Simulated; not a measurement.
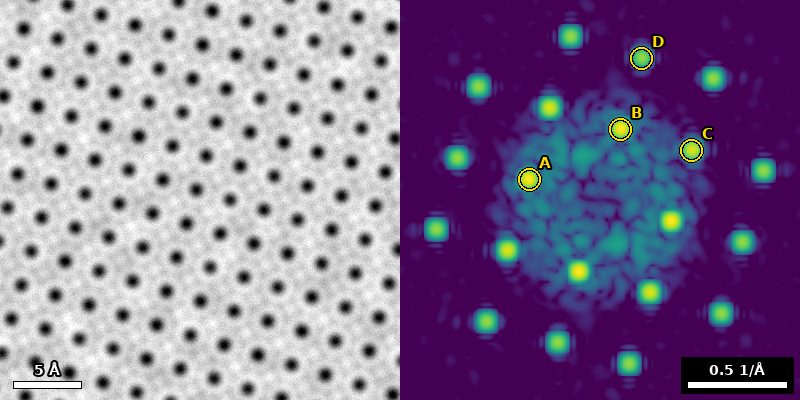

Phase-contrast TEM-like image of Sn (Im-3m, No. 229) along [001]. Simulated in the weak-phase-object approximation with neutral-atom potentials: 200 kV, Cs = 40 µm, defocus −120 Å (negative is underfocus), defocus spread 8 Å, aperture 0.96 1/Å. Shot noise and the speckle of an amorphous layer were added. Structure: the geometry relaxed with DFT PBEsol, scalar-relativistic, plane waves, PAW.

The right panel is the modulus of the image's Fourier transform on a logarithmic scale.

a = 3.735 Å, b = 3.735 Å, c = 3.735 Å, α = 90.00°, β = 90.00°, γ = 90.00°

Index the marked spots and give their plane spacings (the zone axis points at the viewer; indices equivalent by symmetry, or all signs reversed, are as good).

Answer. A: (-1 -1 0), d = 2.64 Å; B: (-1 1 0), d = 2.64 Å; C: (020), d = 1.87 Å; D: (-2 2 0), d = 1.32 Å. A and B enclose 90°, and every spot obeys the zone law hu + kv + lw = 0 for [001].

Time and hardware: the PBEsol cell relaxation behind this took 13 s of wall time on one thread (processor not recorded). The program was a development build.
